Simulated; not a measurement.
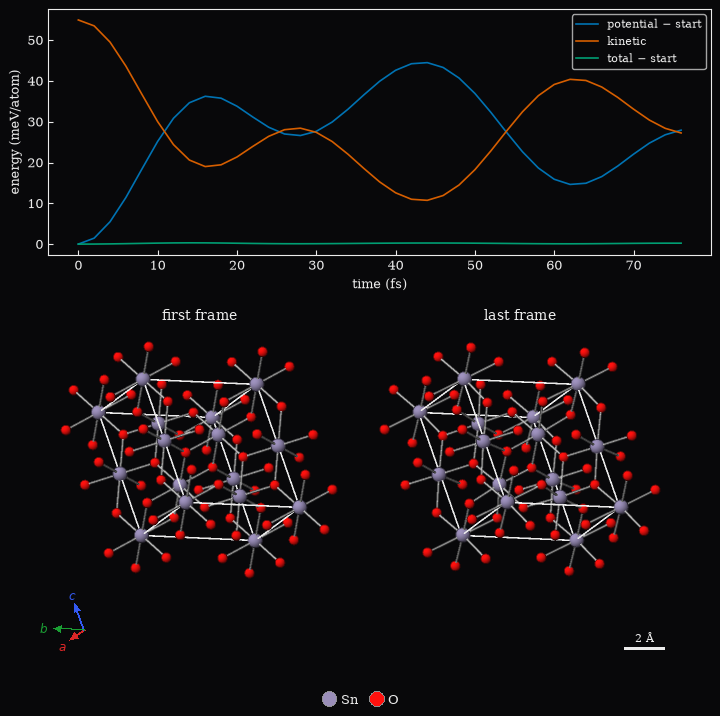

A Born-Oppenheimer molecular dynamics run of an 18-atom cell of SnO₂ (set up in P4_2/mnm), 76 fs long. The picture is a ball-and-stick view of the simulation cell, seen from a free direction. Bonds to atoms that aren't drawn are left out.

All numbers below come from an electronic-structure code, DFT PBE, scalar-relativistic, plane waves, PAW. Set-up: plane-wave cutoff 420 eV; k-point mesh 2 × 2 × 2; Fermi-Dirac smearing 0.0388 eV; volume 1.01 times that of the reference crystal; constant energy (NVE); velocities drawn for 450 K; time step 2 fs.

### How well is the energy conserved, and can the run be trusted?

The total energy stays between 0 and 0.32 meV per atom of its start. A straight-line fit has a slope that amounts to +0.025 meV per atom over 76 fs (under 0.1 % of the mean kinetic energy), and the ripple about it is 0.7 % of the kinetic energy's fluctuation. With a drift under 2 % and a ripple under 7 %, the integration is accurate. The mean temperature in the second half is 216 K (standard deviation 86 K). The first frame carries almost no forces, so kinetic energy first flows into potential energy: the temperature drops from 450 to 156 K within 16 fs, and without a thermostat its mean stays below the start. The potential energy is still drifting at the end, so the run hasn't reached equilibrium. The potential energy in the second half lies on average 28.8 meV per atom above the first frame. The mean pressure there is 9.2 GPa.

The run took of the order of 2.8 core-minutes on a shared host.
